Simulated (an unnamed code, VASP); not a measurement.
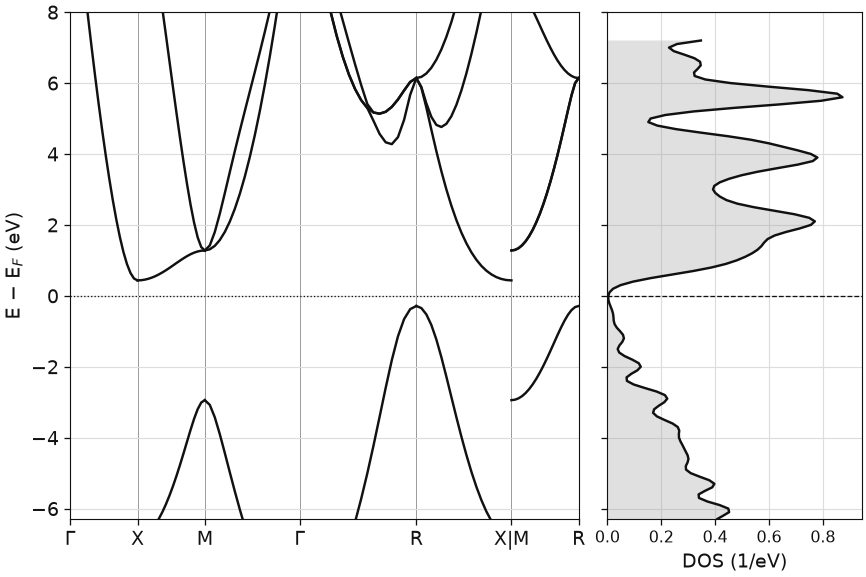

Band structure and density of states. Energies are counted from the Fermi level. The DOS curve is built from the levels of the k mesh with Gaussians 0.55 eV wide, which also blur the band edges; ripples of that width can come from the mesh.

**Which of these calculations gave it?**
A. AlB2-type WB$_{2}$, space group P6/mmm (No. 191), 3 atoms in the cell, strain z fixed volume of 0.04 (a = 2.961 Å, c = 3.172 Å (hexagonal axes)); PBEsol
B. CsCl-type LiH, space group Pm-3m (No. 221), 2 atoms in the cell (cubic a = 2.507 Å); PBE
C. Cd, space group P6_3/mmc (No. 194), 4 atoms in the cell (a = 3.093 Å, c = 10.431 Å (hexagonal axes)); PBE

B. A semiconductor. The gap along this path is 0.72 eV and indirect, from the valence-band top at R to the conduction-band bottom at X; the smallest direct gap is 4.22 eV, at M. The direct gaps are 6.43 eV at R and 4.22 eV at M. A simple cubic lattice: the path Γ–X–M–Γ–R–X|M–R runs through the special points of its Brillouin zone.

Level of theory: PBE, VASP PAW PBE potentials, release 54 (Li, H), no spin polarisation, no spin-orbit coupling, 11×11×11 k mesh, 900 eV cutoff, Fermi-Dirac smearing of 0.05 eV; code VASP.

LDA, GGA and most meta-GGA functionals understate gaps. The usual form of LiH is rocksalt.

Wall times: PBEsol band structure in the unnamed code (3 atoms), 11 s on 2 threads of Arm Neoverse V1; PBE band structure in the unnamed code (4 atoms), 24 s on 2 threads of Arm Neoverse V1. Each time covers all that its run computed. The hosts were shared, so the times are rough. One program was a development build of the unnamed code.
